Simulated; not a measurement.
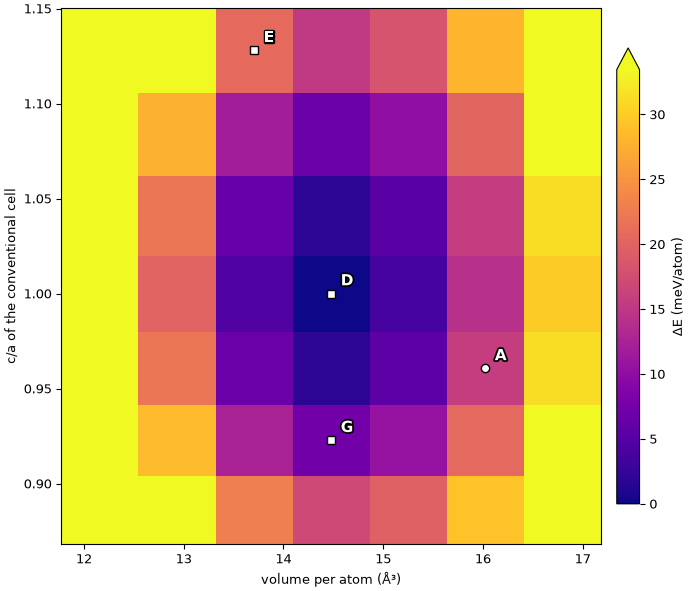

RbBH₄ (F-43m, No. 216; 6 atoms in the cell). 
- The energy is mapped over volume and the cell's shape.
- The first coordinate is: volume per atom; the second: c/a of the conventional cell.
- Nothing is relaxed (fractional coordinates fixed).
- The grid has 7 × 7 points.
- Points are written as (first, second).
- All energies are given in meV/atom relative to the lowest grid point.
- Method: DFT PBE, scalar-relativistic, plane waves, PAW. Settings: cutoff 520 eV, k-mesh 6×6×6, gaussian smearing 0.05 eV, no spin polarisation.

The picture shows one coloured cell a grid point, one colour for all values above the top of the scale, lettered points.

Question: Is A the lowest point of the computed grid?

Answer: No. A lies 15.7 meV/atom above the lowest grid point, which is at (14.48 Å³, 1.000).

Question: Which space group has the cell at each letter?

Answer: A: I-4m2; D: F-43m; E: I-4m2; G: I-4m2.

Question: Rank the lettered points by energy, lowest first.

Answer: D (0.0 meV/atom), G (7.3 meV/atom), A (15.7 meV/atom), E (20.7 meV/atom).

The run behind this (6 atoms in its input) took 4.3 min (wall time) on one thread of Arm Neoverse V1. Launch command: `dft run input.yaml --threads 1 --pin off --max-ram 2048MiB --backend cpu --events-out ev --progress --plain --runs-dir out`. The host was shared with other jobs. The program was a development build.
